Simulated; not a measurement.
**Energy of Ti along a strain of the cell**

System: Ti (Immm, 1 atom in the cell).
Method: DFT r2SCAN, scalar-relativistic, plane waves, PAW, no spin polarisation.

The 6 runs differ only in the geometry, by a strain of the cell at fixed fractional positions. Against run 4, the strain is εyy = −0.02 η, εyz = η and εzz = −0.02 η. The structure derives from an entry of the Crystallography Open Database.

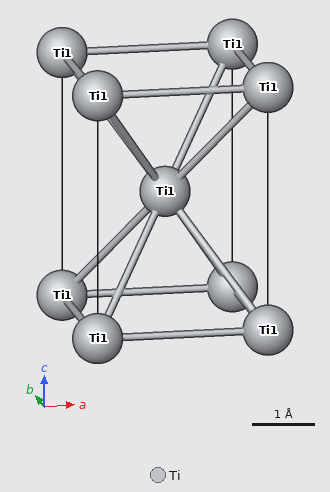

Figure 1. The structure of run 4 (ball-and-stick view of the cell 2 times as large as that of the calculation, set on its symmetry axes, seen slightly off an axis; atoms are numbered from 1 in the order of the input). An atom can appear more than once, as a periodic image.

## Input of run 4
```yaml
crystal:
  lattice:
    - [0.0, 2.0680625, 2.0680625]
    - [2.03, 0.0380625, 2.03]
    - [2.03, 2.03, 0.0380625]
  atoms:
    - { symbol: Ti, position: [0.0, 0.0, 0.0] }
basis:
  ecutwfc: 500
kpoints:
  mp_grid: { grid: [20, 20, 20] }
hamiltonian:
  xc: r2scan
scf:
  occupations: { method: gaussian, width: 0.15 }
output:
  forces: true
  stress: true
  eigenvalues: true
```

Command:
```bash
dft run input.yaml --threads 1 --pin off --max-ram 2560MiB --backend cpu --events-out ev --progress --plain --runs-dir out
```

Run 2 differs from it as follows:
```diff
-    - [0.0, 2.0680625, 2.0680625]
-    - [2.03, 0.0380625, 2.03]
-    - [2.03, 2.03, 0.0380625]
+    - [0.0, 1.953875, 1.953875]
+    - [2.03, -0.076125, 2.03]
+    - [2.03, 2.03, -0.076125]
```

## Results, with one run withheld

| run | strain parameter η (%) | free energy per atom, from the lowest run given (meV) | pressure (GPa) |
| --- | --- | --- | --- |
| 1 | −9.3783 | 79.34 | 4.89 |
| 2 | −5.6270 | ? | ? |
| 3 | −0.9403 | 0.00 | 4.43 |
| 4 | 0.0000 | 3.93 | 4.46 |
| 5 | 0.9353 | 10.43 | 4.51 |
| 6 | 4.6866 | 61.24 | 4.81 |

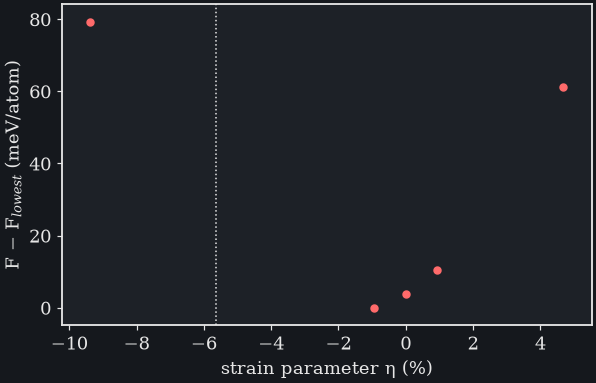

Figure 2. Free energy per atom of the runs given; the dotted line marks run 2.

What should run 2 give?

A cubic polynomial in the coordinate, fitted to the 5 runs given, misses them by at most 0.03 meV per atom. With x = η + 0.9393, it reads F = −0.0096378 + 2.8758 x + 1.4364 x² − 0.0022009 x³ (meV per atom). At run 2 it gives 18.30 meV per atom, and the run itself gives 19.56. The fit has its minimum at η = −1.9381 %.

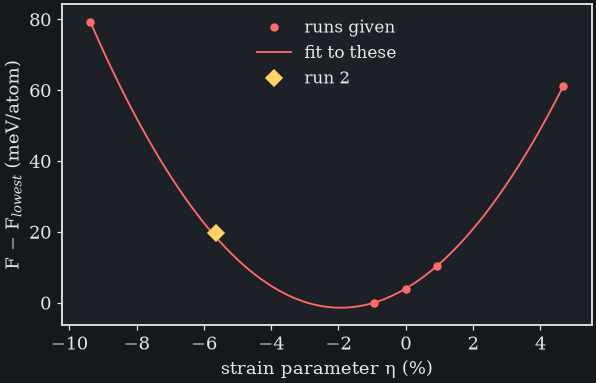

Figure 3. The fit and the withheld run.

## Output, shortened to warnings, some set-up lines, iterations and results (run 2)
```
Basis set: ecut = 500 eV, 419 PW (Γ), exchange–correlation on 96×96×96 points (64 copies of the dense FFT grid, shifted against one another)
Symmetry: 8 space group operations
k-points: 1166 of 8000
Initial density: superposition of atomic densities (neutral atoms: chi_scale 0, normalization atom), corrected by the library's trained network
[...]
SCF iter   1: F=—  HF=-2504.253640 eV  |F-HF|=—  |Δ(HF+E_count)|=         —  Δρ=1.47e-2  dr2=3.24e-2  dr2_τ=9.25e-3  ethr=1.77e-3  ⟨swp⟩=4.4  Hψ=62166  notcnv=0
SCF iter   2: F=—  HF=-2504.277800 eV  |F-HF|=—  |Δ(HF+E_count)|=   2.42e-2  Δρ=4.51e-3  dr2=2.04e-3  dr2_τ=7.16e-4  ethr=2.70e-4  ⟨swp⟩=2.9  Hψ=31731  notcnv=0  defer=4
SCF iter   3: F=—  HF=-2504.277620 eV  |F-HF|=—  |Δ(HF+E_count)|=   1.80e-4  Δρ=1.78e-3  dr2=1.78e-4  dr2_τ=6.70e-5  ethr=1.70e-5  ⟨swp⟩=2.9  Hψ=19159  notcnv=0  defer=4
SCF iter   4: F=—  HF=-2504.278062 eV  |F-HF|=—  |Δ(HF+E_count)|=   4.43e-4  Δρ=1.41e-4  dr2=1.76e-6  dr2_τ=3.83e-7  ethr=1.49e-6  ⟨swp⟩=2.0  Hψ=18511  notcnv=0  defer=4
SCF iter   5: F=—  HF=-2504.278068 eV  |F-HF|=—  |Δ(HF+E_count)|=   5.62e-6  Δρ=3.27e-5  dr2=8.69e-8  dr2_τ=8.93e-9  ethr=1.47e-8  ⟨swp⟩=2.6  Hψ=18459  notcnv=0  defer=4
SCF iter   6: F=-2504.278068 eV  HF=-2504.278068 eV  |F-HF|=1.17e-9  |Δ(HF+E_count)|=   1.22e-7  Δρ=5.81e-6  dr2=2.53e-9  dr2_τ=2.80e-10  ethr=7.24e-10  ⟨swp⟩=2.0  Hψ=41748  …
SCF 1 converged in 6 iterations: F = -2504.278068 eV  dr2 = 2.53e-9
SCF converged after 6 iterations
Free energy (F): -2504.278068 eV
Harris-Foulkes:  -2504.278068 eV  (|F-HF|=1.17e-9)
Internal energy: -2504.261538 eV  (E = F + TS)
E sigma→0 (E₀):  -2504.269803 eV
Entropy (-TS):   -0.016531 eV (-16.531 meV/atom)
Fermi energy:    13.888691 eV
--- Per-component energies (eV) ---
  E_band       = -162.440347
  E_kinetic    = 273.651563
  E_local      = -789.744547  (includes V_loc(G=0)·N_el)
  E_nonlocal   = 7.525958
  E_hartree    = 325.316401
  E_xc         = -93.120056
  E_vxc        = -133.184037  (∫ρ·V_xc dr)
  E_paw        = -1056.968024  (= ΣΔE_a)
  E_vpaw       = -180.514222  (= ΣTr[D̂ρ^β])
  E_aug_tail   = 0.000091  (compensation charges beyond the density's cutoff)
  E_vtau       = 9.192126  (kinetic-family band-sum trace: ∫τ·v_τ [+ j·A + Jᵃ·Aᵃ] dr)
  E_ewald      = -1170.669467
  E_core_change = -0.253457  (= ΣΔE_core)
  E_smearing   = -0.016531  (= −TS)
  E_closure    = 0.000000  (closes the sum)
  Σ components = -2504.278068   (vs F -2504.278068, Δ=0.00e0)
--- Forces (eV/Å), atoms counted from 1 ---
  atom   1  Ti    -0.00000000    -0.00000000    -0.00000000
  max |Σ_I F_I| component: 7.40e-32 eV/Å
--- Stress (GPa, compression-positive) ---
        4.487058       0.000000       0.000000
        0.000000       4.626861       5.125471
        0.000000       5.125471       4.626861
  P = ⅓ Tr σ = 4.5803 GPa (45.803 kbar)
```

Cost: 6 timed runs behind this (r2SCAN single point) needed 25 to 28 s of wall time each (median 27 s), on one thread of Arm Neoverse V1. The hosts were shared, and the program was a development build.
